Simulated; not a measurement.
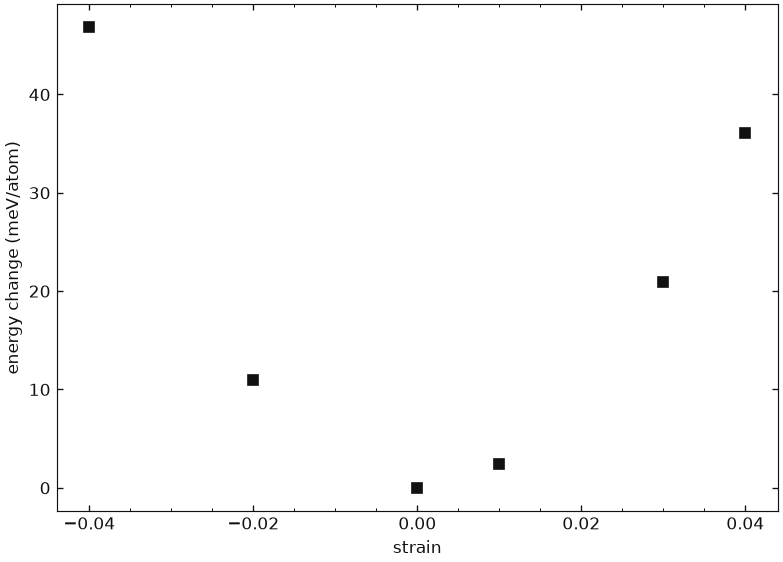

The plot gives the computed energy change against strain for AlGaAs₂, space group R3m (No. 160).

Structure:
```yaml
crystal:
  lattice:
    - [2.02859, 1.17121, 6.62391]
    - [-2.02859, 1.17121, 6.62391]
    - [0.00000, -2.34241, 6.62391]
  atoms:
    - { symbol: Al, position: [0.99973, 0.99973, 0.99973] }
    - { symbol: Ga, position: [0.50017, 0.50017, 0.50017] }
    - { symbol: As, position: [0.12464, 0.12464, 0.12464] }
    - { symbol: As, position: [0.62546, 0.62546, 0.62546] }
```

How it was computed, with an electronic-structure code: homogeneous strain of a crystal along one Voigt pattern with engineering shear, fractional coordinates fixed, by plane-wave density functional theory with PAW datasets, free energies less that of the undisturbed cell, pressure positive in compression; scalar-relativistic. Level: PBE, no spin polarisation.

wave cutoff 420 eV; k mesh 12×12×12; occupations Gaussian; smearing width 0.05 eV; k shift (0, 0, 0) (mesh steps); start relaxed; strain pattern (1, 1, 0, 0, 0, 0) (xx yy zz yz xz xy with engineering shear).

From this curve and the settings, what does the calculation give for the tensile stress summed over the strain pattern, pressure and gap on the k mesh at the same points?

The tensile stress summed over the strain pattern rises from −17.6 GPa at strain −0.04 to 11.0 GPa at 0.04, and changes sign near 0.00. The pressure falls from 6.5 GPa at strain −0.04 to −4.1 GPa at 0.04, and changes sign near 0.00. The gap on the k mesh stays open and runs from 1.107 eV at strain −0.04 to 0.118 eV at 0.04.

```csv
strain,tensile stress summed over the strain pattern (GPa),pressure (GPa),gap on the k mesh (eV)
-0.04,-17.6,6.5,1.107
-0.02,-7.8,2.9,0.947
0.00,0.0,0.0,0.683
0.01,3.3,-1.2,0.550
0.03,8.8,-3.2,0.249
0.04,11.0,-4.1,0.118
```

Time and hardware: 6 of the runs behind this (PBE single point; inputs of 4 atoms) took 79 s to 2.3 min of wall time each (median 97 s), on one thread of Arm Neoverse N1. Launch command: `dft run input.yaml --threads 1 --pin off --max-ram 2560MiB --backend cpu --events-out ev --progress --plain --runs-dir out`. The hosts were shared, so the times are rough. The program was a development build.
